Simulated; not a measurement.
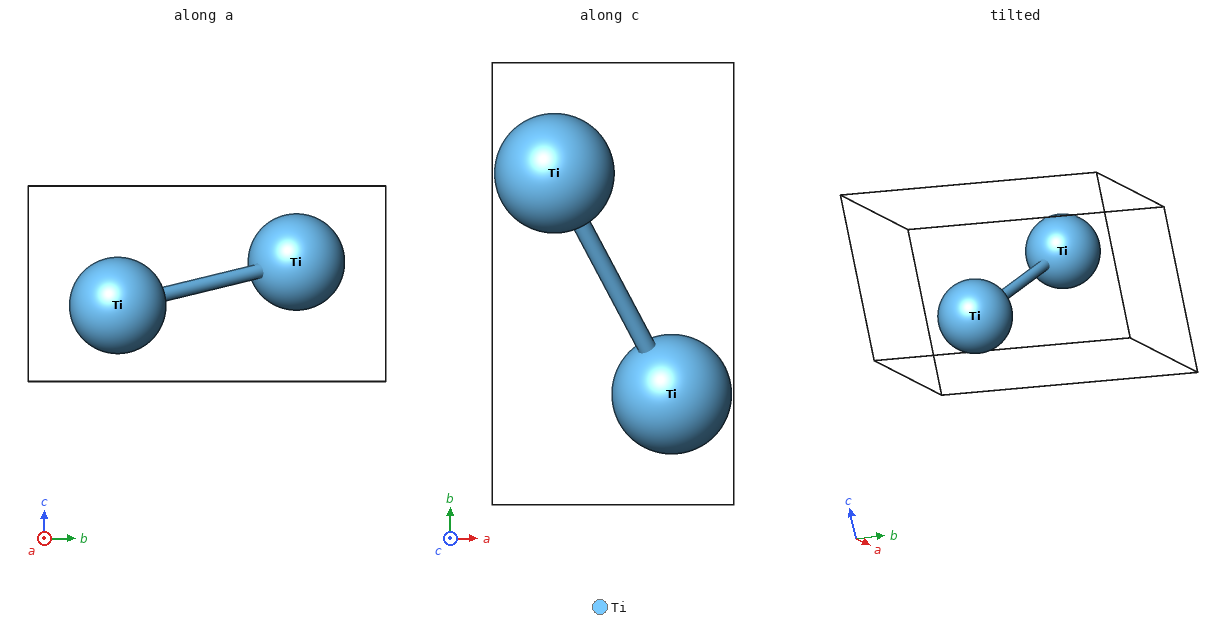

Shown here is a ball-and-stick view of the crystal, taken along the a axis, along the c axis and slightly off an axis. One conventional unit cell is framed, with atoms on its boundary repeated.

Connected in the drawing: Ti–Ti up to 3.07 Å (cut-off distances).

How many atoms make up the cell?

2 (titanium), counting shared atoms by their share.

Which of the Bravais lattices applies?

Primitive monoclinic.

Which of the 230 space groups is it?

P2_1/m (No. 11), with Ti on 2e.

The starting point was a structure as deposited in the Crystallography Open Database. The cell was then strained or its atoms displaced on purpose. It went into a calculation with the program.

Cost: the PBE single point behind this (2 atoms in its input) needed 22 s (wall time) on 2 threads of Arm Neoverse V2, with a peak memory of 1.3 GiB. The host was shared, and the program was a development build.
